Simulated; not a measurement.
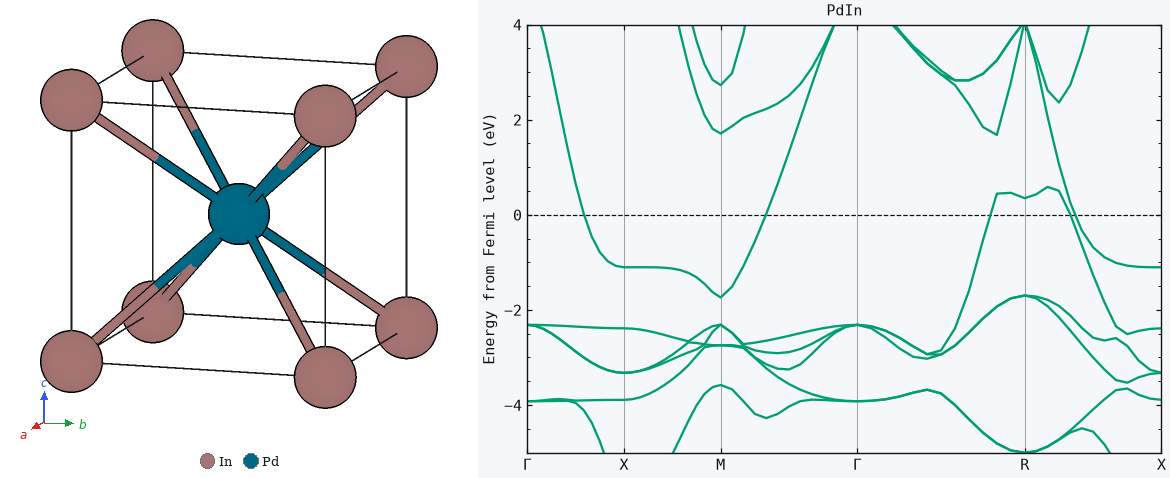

Band structure, beside the structure. Energies are counted from the Fermi level.

Input of the run:

```yaml
crystal:
  lattice:
    - [3.27188478, 0.0, 0.0]
    - [0.0, 3.27188478, 0.0]
    - [0.0, 0.0, 3.27188478]
  atoms:
    - { symbol: In, position: [0.0, 0.0, 0.0] }
    - { symbol: Pd, position: [0.5, 0.5, 0.5] }
kpoints:
  mp_grid: { grid: [8, 8, 8] }
  band_path:
    path:
      - [0.0, 0.0, 0.0]
      - [0.0, 0.5, 0.0]
      - [0.5, 0.5, 0.0]
      - [0.0, 0.0, 0.0]
      - [0.5, 0.5, 0.5]
      - [0.0, 0.5, 0.0]
    npoints: 12
scf:
  occupations: { method: fermi_dirac, width: 0.05 }
hamiltonian:
  xc: r2scan
  pseudopotentials: { kind: all_electron, lapw: { basis_error: 0.001 } }
output:
  forces: true
  stress: true
  eigenvalues: true
```

System: CsCl-type PdIn, space group Pm-3m, 2 atoms in the cell.

r2SCAN, all-electron LAPW, no spin polarisation, no spin-orbit coupling, 8×8×8 k mesh, Fermi-Dirac smearing of 0.05 eV.

Question: Metal, semiconductor or insulator?

Answer: A metal: 2 bands cross the Fermi level along this path.

Question: On which lines of the path do bands cross the Fermi level?

Answer: Bands cross the Fermi level on Γ–X, M–Γ, Γ–R and R–X, and not on X–M.

Spin-orbit coupling is left out, which matters for In. The cell comes from a database of computed structures, and whether it is the stable form of this composition wasn't checked. Bands are joined in order of energy, so crossings between the computed points show as kinks or gaps.

Timing: the r2SCAN band structure behind this (2 atoms in its input) took 23 s of wall time on one thread of Arm Neoverse V1, with a peak memory of 0.42 GiB. Command: `dft run input.yaml --threads 1 --pin off --max-ram 3072MiB --backend cpu --events-out ev --progress --plain --runs-dir out`. The host was shared with other jobs. The program was a development build.
